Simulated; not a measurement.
# Calculations on TaN

Part 1: Vibrations

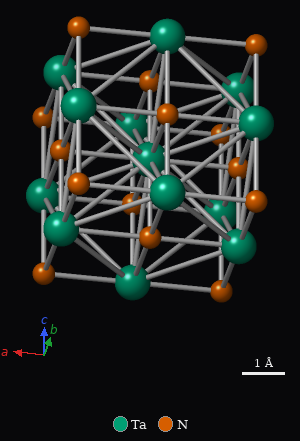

Normal modes of a crystal of TaN relaxed at −3 GPa, at the zone centre. Style: ball-and-stick. Shown: the conventional cell (4 times the calculation's cell), from a free direction. Lengths and directions refer to the drawn axes.

Method: DFT LDA, scalar-relativistic, plane waves, PAW.

Input file:
```yaml
crystal:
  lattice:
    - [0.0, 2.1806416891, 2.1806416891]
    - [2.1806416891, 0.0, 2.1806416891]
    - [2.1806416891, 2.1806416891, 0.0]
  atoms:
    - { symbol: Ta, position: [0.5, 0.5, 0.5] }
    - { symbol: "N", position: [0.0, 0.0, 0.0] }
basis:
  ecutwfc: 420
kpoints:
  mp_grid: { grid: [16, 16, 16] }
hamiltonian:
  xc: lda
scf:
  occupations: { method: fermi_dirac, width: 0.15 }
output:
  eigenvalues: true
phonons:
  method: dfpt
  eigenvectors: true
```

Launched with:
```bash
dft run input.yaml --threads 1 --pin off --max-ram 3072MiB --backend cpu --events-out ev --progress --plain --runs-dir out
```

The frequencies depend somewhat on the k-mesh and the smearing.

> Which optical modes does it have, at what frequencies, and is it stable there?

The calculation's cell holds 2 atoms, so there are 3 optical modes, in 1 level. The optical modes span T₁u. No level is unstable.

```tsv
level	symmetry	frequency (cm⁻¹)	activity
1	T₁u	413	infrared-active
```

The crystal is a metal, so free carriers screen the infrared response.

The displacement patterns (one member of each degenerate set):

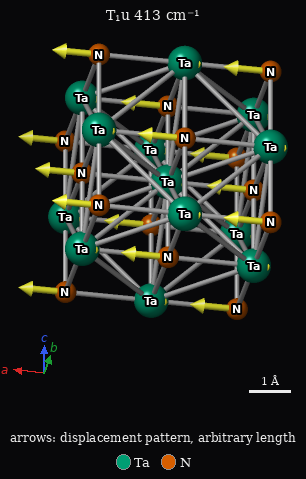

Part 2: One mode

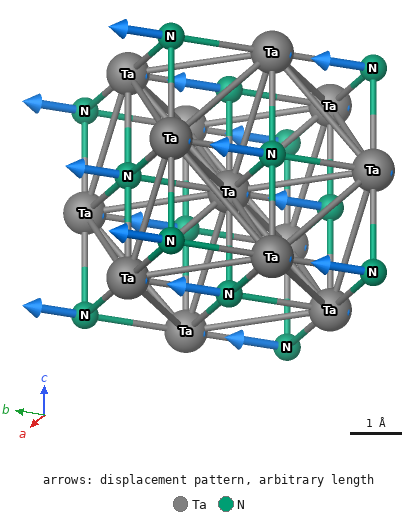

One vibrational mode of crystalline TaN relaxed at −1 GPa at the zone centre. The blue arrows give the relative displacements of the atoms. Style: ball-and-stick. Shown: the conventional cell (4 times the calculation's cell), from a free direction. Lengths and directions refer to the drawn axes.

Theory: DFT PBEsol, scalar-relativistic, plane waves, PAW.

Input file:
```yaml
crystal:
  lattice:
    - [0.0, 2.1904692914, 2.1904692914]
    - [2.1904692914, 0.0, 2.1904692914]
    - [2.1904692914, 2.1904692914, 0.0]
  atoms:
    - { symbol: Ta, position: [0.5, 0.5, 0.5] }
    - { symbol: "N", position: [0.0, 0.0, 0.0] }
basis:
  ecutwfc: 420
kpoints:
  mp_grid: { grid: [16, 16, 16] }
hamiltonian:
  xc: pbesol
scf:
  occupations: { method: fermi_dirac, width: 0.15 }
output:
  eigenvalues: true
phonons:
  method: dfpt
  eigenvectors: true
```

Launched with:
```bash
dft run input.yaml --threads 1 --pin off --max-ram 3072MiB --backend cpu --events-out ev --progress --plain --runs-dir out
```

The frequencies depend somewhat on the k-mesh and the smearing.

**Describe the mode and give its frequency.**

This is the T₁u mode (triply degenerate; one member of the set is drawn) at 406 cm⁻¹, the only optical level, infrared-active by symmetry. The N sublattice moves against the Ta sublattice, along b; it stretches the shortest N–Ta bonds (2.19 Å); the kinetic energy is shared as N 93 %, Ta 7 %. The crystal is a metal, so free carriers screen the infrared response.

Part 3: Softest mode

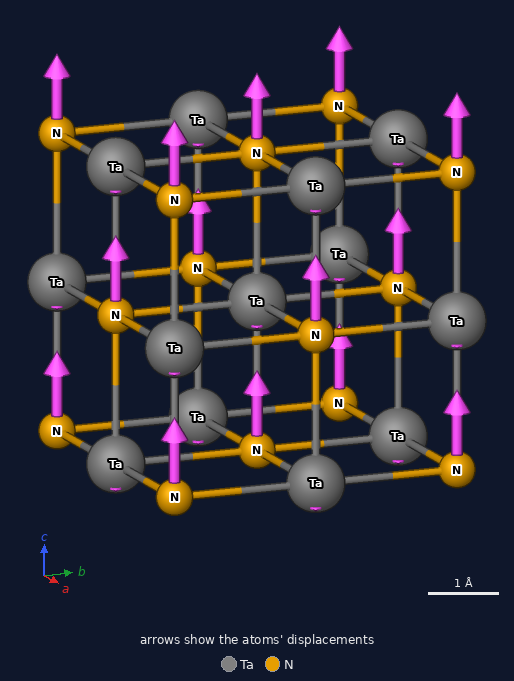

The lowest optical mode of crystalline TaN relaxed at −3 GPa, space group Fm-3m (No. 225), at the zone centre. The pink arrows are the displacements of the atoms (eigenvector over the root of the mass), of arbitrary overall length and sign. A ball-and-stick model of the conventional cell (4 times the calculation's cell), seen slightly off an axis. Lengths and directions refer to the drawn axes.

Computed with DFT PBE, scalar-relativistic, plane waves, PAW. Settings: plane-wave cutoff 420 eV; k-point mesh 16 × 16 × 16; occupations fermi dirac; smearing width 0.15 eV; target pressure -3 GPa; no spin polarisation.

The frequencies depend somewhat on the k-mesh and the smearing.

Is this crystal at a minimum with respect to the drawn distortion?

Yes: this softest mode has a real frequency, and so have all others here. That speaks for this wave vector alone: the rest of the zone wasn't checked in this run. This is the T₁u mode (triply degenerate; one member of the set is drawn) at 370 cm⁻¹, the only optical level, infrared-active by symmetry. The N sublattice moves against the Ta sublattice, along c; it stretches the shortest N–Ta bonds (2.22 Å); the kinetic energy is shared as N 93 %, Ta 7 %. The crystal is a metal, so free carriers screen the infrared response.

Wall times: LDA phonon run, 35 s; PBEsol phonon run, 35 s; PBE phonon run, 36 s. They ran on one thread of Intel Xeon at 2.7 GHz. This isn't a like-for-like benchmark. The hosts were shared, so the times are rough. The program was a development build.
